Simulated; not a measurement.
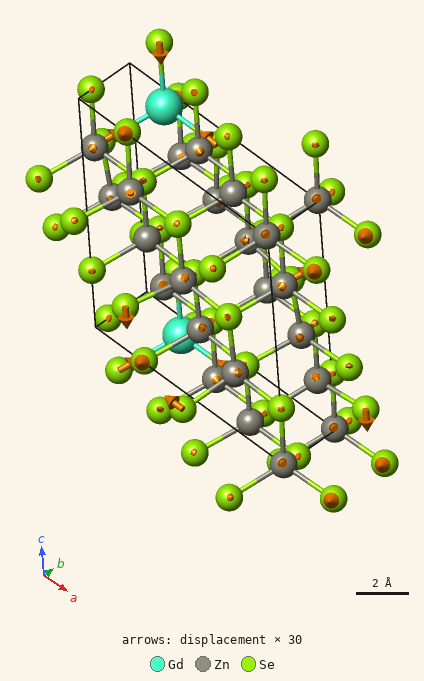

A relaxation of a defect cell of composition GdZn₁₅Se₁₆ (cell charge +1). The starting structure is drawn; orange arrows show the displacements, magnified 30 times.

Style: ball-and-stick. Shown: the cell of the calculation, slightly off an axis.

These are results of DFT PBE, scalar-relativistic, plane waves, PAW, not measurements. Settings: plane-wave cutoff 420 eV; k-point mesh 2 × 2 × 2; occupations gaussian; smearing width 0.02 eV; mesh shifted by (0.5, 0.5, 0.5); collinear spin; atoms relaxed in a fixed cell; force threshold 0.03 eV/Å; at most 40 steps.

> Describe the change and its energy.

Over 2 accepted moves (3 points after the start) the energy falls by 34.1 meV per cell of the calculation. The largest force component goes from 0.19 to 0.021 eV/Å. 1 step only repeated the SCF at the same geometry. The largest moves, 0.033 Å, are those of Se atoms. By element the largest moves are Se 0.033 Å, Zn 0.012 Å. Gd stays in place. The lattice vectors keep their values. Among the contacts that change: Gd–Se 2.772 → 2.739 Å, Se–Zn 2.470 → 2.488 Å.

Limits of the set-up: the cell is charged, on a uniform background, and energies carry no finite-size correction.

The PBE relaxation behind this (32 atoms in its input) needed 2 min of wall time on 8 threads of Arm Neoverse V2, with a peak memory of 4.3 GiB. Launch command: `dft run input.yaml --threads 8 --pin off --max-ram 16384MiB --backend cpu --events-out ev --progress --plain --runs-dir out`. The host was shared, and the program was a development build.
